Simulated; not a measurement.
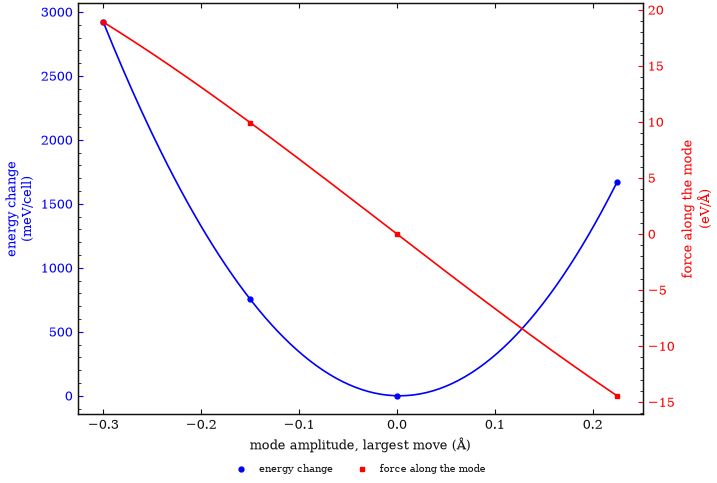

How it was computed, with an electronic-structure code: a normal mode of the cell frozen into a crystal at growing amplitude, by plane-wave density functional theory with PAW datasets, free energies less that of the undisturbed cell; scalar-relativistic. Level: r2SCAN, no spin polarisation.

- wave cutoff: 500 eV
- k mesh: 8×8×8
- occupations: Gaussian
- smearing width: 0.15 eV
- k shift: (0, 0, 0) (mesh steps)
- start: relaxed

Starting cell:
```
CELL_PARAMETERS angstrom
5.05303 0.00000 0.00000
0.00000 5.05303 0.00000
0.00000 0.00000 5.05303
ATOMIC_POSITIONS crystal
W 0.00000 0.00000 0.00000
W 0.50000 0.50000 0.50000
W 0.00000 0.50000 0.25000
W 0.00000 0.50000 0.75000
W 0.25000 0.00000 0.50000
W 0.75000 0.00000 0.50000
W 0.50000 0.75000 0.00000
W 0.50000 0.25000 0.00000
```

Displacement pattern for amplitude 1 (x, y, z for each atom, in the order of the cell):
```
atom      x      y     z
  W1   0.71   0.71  0.00
  W2   0.71   0.71  0.00
  W3  -0.31  -0.31  0.00
  W4  -0.31  -0.31  0.00
  W5  -0.09  -0.31  0.00
  W6  -0.09  -0.31  0.00
  W7  -0.31  -0.09  0.00
  W8  -0.31  -0.09  0.00
```

Caption: Energy change and force along the mode against mode amplitude for W, space group Pm-3n (No. 223).

The energy rises on both sides of the starting structure, which is therefore the lowest of these points. The energy change is 2920.5 meV/cell at mode amplitude −0.300 Å and 1671.4 meV/cell at 0.225 Å; the lowest computed point is at mode amplitude 0.000 Å (0.0 meV/cell). The force along the mode falls from 18.9 eV/Å at mode amplitude −0.300 Å to −14.4 eV/Å at 0.225 Å, and changes sign near 0.00 Å.

Cost: 4 of the runs behind this (r2SCAN single point; inputs of 8 atoms) needed 57 s to 2.2 min of wall time each, on 2 threads of Arm Neoverse V1 or Intel Xeon at 2.5 GHz (Skylake/Cascade Lake). Launch command: `dft run input.yaml --threads 2 --pin off --max-ram 5120MiB --backend cpu --events-out ev --progress --plain --runs-dir out`. The hosts were shared, so the times are rough. The program was a development build.
